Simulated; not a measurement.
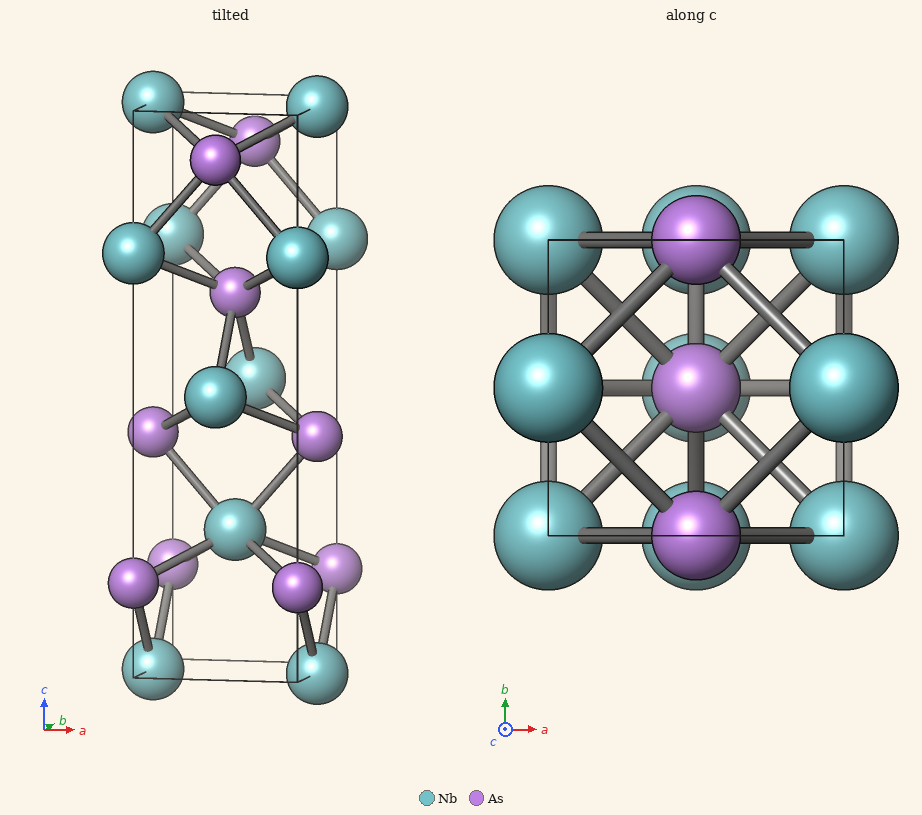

Drawn in the ball-and-stick manner and seen slightly off an axis and along the c axis. Atoms at the boundary of the conventional unit cell (the box) are drawn once for each face, edge or corner they touch. Cell: a = 3.47 Å, b = 3.47 Å, c = 11.75 Å, α = 90.00°, β = 90.00°, γ = 90.00°.

It goes back to a structure as deposited in the Crystallography Open Database. Earlier steps of the study may have refined or changed the cell and positions. It was run through an electronic-structure code as a DFT input.

**Characterise what is shown.**

The material is NbAs. It is body-centred tetragonal, space group I4_1md (No. 109). The cell has 8 atoms, namely 4 Nb, 4 As. About every Nb there are six As in a trigonal prismatic arrangement at about 2.6 Å. Each As atom has six Nb in a trigonal prismatic arrangement at about 2.6 Å around it. Some metal-metal contacts may not be counted. The bonds build a three-dimensional framework.

Run with an electronic-structure code, DFT PBE, scalar-relativistic, plane waves, PAW and these settings: a cutoff energy of 420 eV, k-points about 0.14 Å⁻¹ apart, Gaussian smearing of 0.1 eV, no spin polarisation.

**What does the calculation say: metal or gapped?**

No gap: in this calculation bands cross the Fermi level.

**What charge does Bader's analysis assign to each element?**

Nb +1.02 e; As -1.02 e.

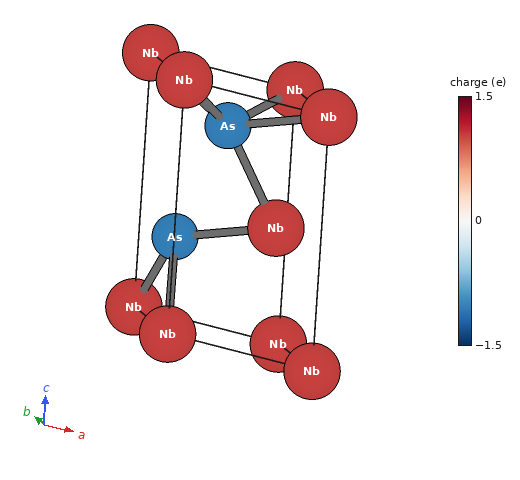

The atoms coloured by those charges. The run's cell of 4 atoms is drawn in a reduced setting, so axes and origin can differ from the first picture.

**Do the forces and the stress vanish for this geometry?**

Yes. All forces vanish to within 0.01 eV/Å. The pressure is 0.0 GPa, close to zero.

Cost: a run of the PBE single point behind this (4 atoms in its input) took 9.6 min of wall time on one thread of Arm Neoverse V1. Launch command: `dft run input.yaml --threads 1 --pin off --max-ram 2560MiB --backend cpu --events-out ev --progress --plain --runs-dir out`. The host was shared, and the program was a development build.
